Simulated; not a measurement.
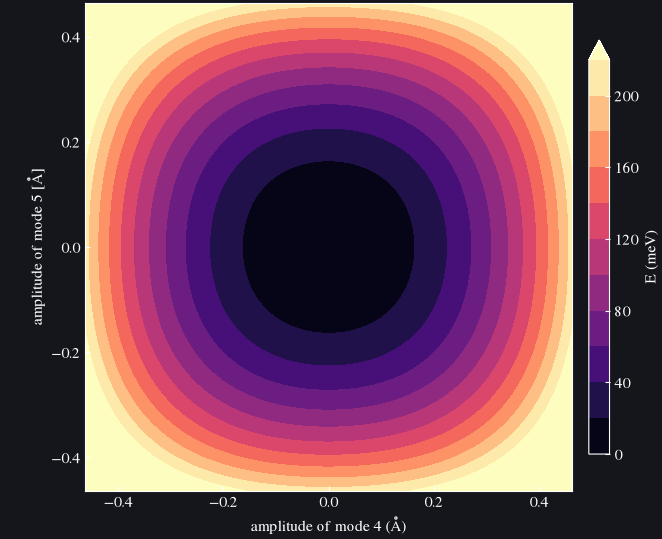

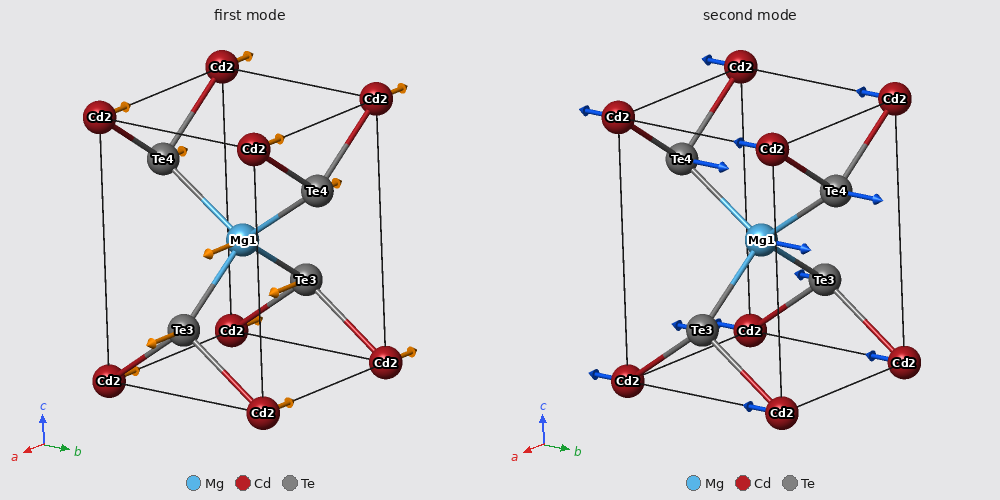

Energy landscape of MgCdTe₂ (P-4m2, No. 115; 4 atoms in the cell). 
- The energy is mapped over two normal modes frozen in (zone-centre modes of the 4-atom cell of this scan).
- The first coordinate is: amplitude of mode 4 (41 cm⁻¹), largest displacement; the second: amplitude of mode 5 (41 cm⁻¹), largest displacement.
- Nothing is relaxed (the cell and all other modes fixed).
- Grid: 7 × 7 points; 10 points were computed and 39 follow by symmetry.
- Points are written as (first, second).
- Energies are in meV per cell, from the lowest grid point.
- Theory: DFT PBEsol, scalar-relativistic, plane waves, PAW. Settings: cutoff 520 eV, k-mesh 6×6×4 in the order of the run's cell vectors, gaussian smearing 0.05 eV, no spin polarisation.

The picture shows filled contours, one colour for all values above the top of the scale. Between grid points the surface is interpolated. The second picture is the structure at the lowest point

Where are the wells?

Answer. The lowest grid point is at (0.000 Å, 0.000 Å). No other kind of well shows on this grid. The highest grid point, (−0.463 Å, −0.463 Å), lies 374 meV above the lowest. The gap on the k-mesh is 1.4 eV at the lowest point and runs from 0.9 to 1.4 eV over the map.

The values on the grid:

```
second ↓, first →  −0.463  −0.309  −0.154  0.000  0.154  0.309  0.463
            0.463     374     267     219    207    219    267    374
            0.309     267     150      94     79     94    150    267
            0.154     219      94      34     18     34     94    219
            0.000     207      79      18      0     18     79    207
           −0.154     219      94      34     18     34     94    219
           −0.309     267     150      94     79     94    150    267
           −0.463     374     267     219    207    219    267    374
```

Time for the 10 points that were run: 11 min on 1 thread of Arm Neoverse N1 (shared host).
